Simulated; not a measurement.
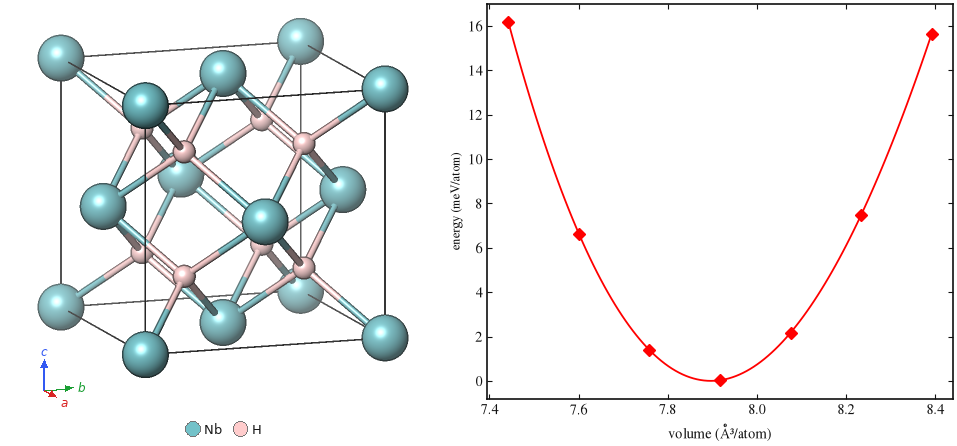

The figure shows the energy against volume for NbH₂, space group Fm-3m (No. 225). The conventional cell is drawn beside the plot.

Starting cell:
```cif
data_structure
_symmetry_space_group_name_H-M 'P 1'
_symmetry_Int_Tables_number 1
_cell_length_a 3.2265
_cell_length_b 3.2265
_cell_length_c 3.2265
_cell_angle_alpha 60.000
_cell_angle_beta 60.000
_cell_angle_gamma 60.000
_cell_volume 23.75
loop_
_atom_site_label
_atom_site_type_symbol
_atom_site_fract_x
_atom_site_fract_y
_atom_site_fract_z
_atom_site_occupancy
Nb1 Nb 0.00000 0.00000 0.00000 1
H1 H 0.75000 0.75000 0.75000 1
H2 H 0.25000 0.25000 0.25000 1
```

How it was computed, with an electronic-structure code: all-electron LAPW DFT, no spin polarisation; energies at scaled volumes of the given cell, shape and fractions fixed, counted from the fit's minimum, third-order Birch-Murnaghan fit. Level: PBE.

```csv
setting,value
k mesh,10×10×10
occupations,Fermi–Dirac
smearing width,0.05 eV
potentials,"all electron LAPW, scalar relativistic"
program settings,basis error eV/atom 0.001
```

This calculation gives: equilibrium volume 7.90 Å³/atom and bulk modulus 179 GPa.

Now Nb is replaced by Zr on all its sites, which gives ZrH₂ in the same structure. How do these quantities change?

The equilibrium volume rises from 7.90 to 9.27 Å³/atom (+17 %) and the bulk modulus falls from 179 to 133 GPa (−26 %).

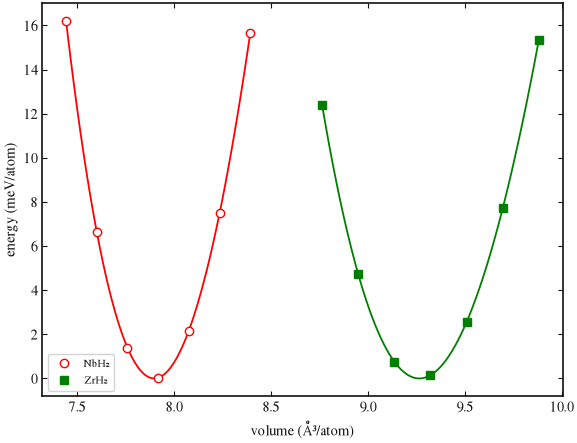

The two results together.

V0 and the bulk modulus come from third-order Birch–Murnaghan fits.

Time and hardware: of two timed runs behind this (PBE equation of state; inputs of 3 atoms), the shorter needed 16 s of wall time and the longer 46 s, on 2 threads of Intel Xeon 6975P-C (Granite Rapids) or Intel Xeon Platinum 8259CL (Skylake/Cascade Lake). The hosts were shared, so the times are rough. The program was a development build.
